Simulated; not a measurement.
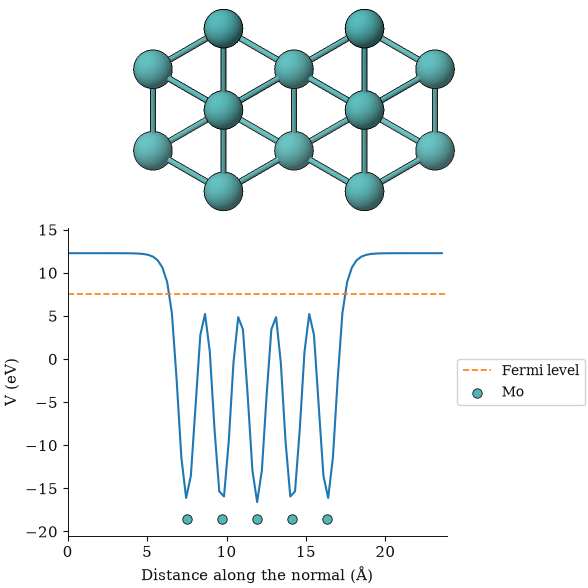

Write a caption with the findings.

Plane-averaged electrostatic potential energy of an electron across the slab; circles at the bottom mark the heights of the atoms. The structure is drawn too. System: a (110) slab cut from Mo (Im-3m), unrelaxed, 5 atoms in the cell. Level of theory: DFT PBEsol, scalar-relativistic, plane waves, PAW, no spin polarisation, 13×13×1 k mesh.

The work function is 4.75 eV, the same on both faces. The two vacuum levels agree, so the slab has no net dipole along its normal. The outermost atoms are 8.9 Å apart, which leaves 15.0 Å of vacuum in a cell 23.9 Å high.

The atoms aren't at rest in this cell (largest force 0.7 eV/Å), so the relaxed material can differ.

The PBEsol single point behind this (5 atoms in its input) took 61 s on one thread of AMD EPYC 7R43 (Zen 3), with a peak memory of 0.55 GiB. The host was shared with other jobs. The program was a development build.
